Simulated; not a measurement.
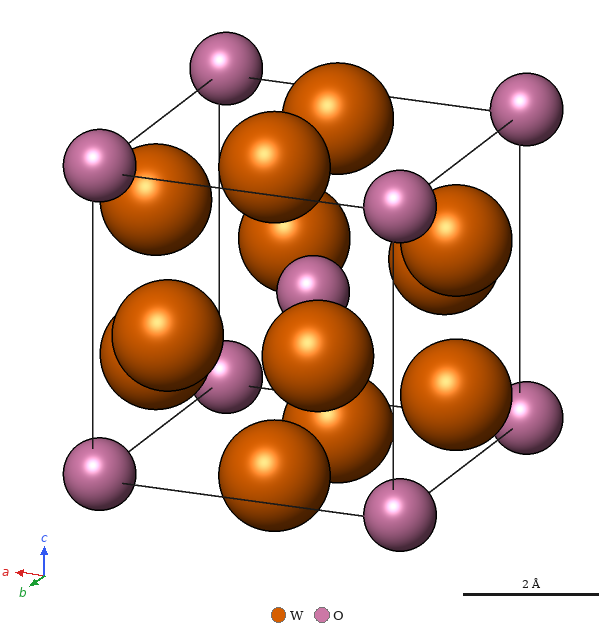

Spheres-only representation of a periodic structure, projected from a general direction. Thin lines show the simulation cell, with boundary atoms drawn in all their periodic places.

Input deck:
```yaml
crystal:
  lattice:
    - [4.831349666, 0.0, 0.0]
    - [0.0, 4.831349666, 0.0]
    - [0.0, 0.0, 4.831349666]
  atoms:
    - { symbol: W, position: [0.5, 0.7512304052, 0.0] }
    - { symbol: W, position: [0.0, 0.5017264783, 0.75] }
    - { symbol: W, position: [0.25, 0.0017264783, 0.5] }
    - { symbol: W, position: [0.5, 0.2512304052, 0.0] }
    - { symbol: W, position: [0.0, 0.5017264783, 0.25] }
    - { symbol: W, position: [0.75, 0.0017264783, 0.5] }
    - { symbol: O, position: [0.5, 0.44618481, 0.5] }
    - { symbol: O, position: [0.0, -0.05381519, 0.0] }
basis:
  ecutwfc: 420
kpoints:
  mp_grid: { grid: [8, 8, 8] }
hamiltonian:
  xc: pbesol
scf:
  occupations: { method: gaussian, width: 0.15 }
output:
  forces: true
  stress: true
  eigenvalues: true
```
Run as:
```sh
dft run input.yaml --threads 2 --pin off --max-ram 5120MiB --backend cpu --events-out ev --progress --plain --runs-dir out
```

The numbers come from DFT PBEsol, scalar-relativistic, plane waves, PAW, using 420 eV cutoff, 8×8×8 k-mesh, Gaussian smearing of 0.15 eV, no spin polarisation.

**What does the calculation say: metal or gapped?**

No gap: in this calculation bands cross the Fermi level.

**Which way would the volume go on relaxing?**

The computed pressure is 0.6 GPa (compressed: it would expand).

Provenance: a structure listed in the Materials Project. The cell was then strained or its atoms displaced on purpose. A calculation with the program used it as input.

At this level of theory the run's own cell isn't at rest (forces up to 1.2 eV/Å), so its distances can differ from those at equilibrium, the more so the softer the solid.

The PBEsol single point behind this (8 atoms in its input) took 19 s (wall time) on 2 threads of Intel Xeon at 2.7 GHz, with a peak memory of 0.63 GiB. The host was shared with other jobs. The program was a development build.
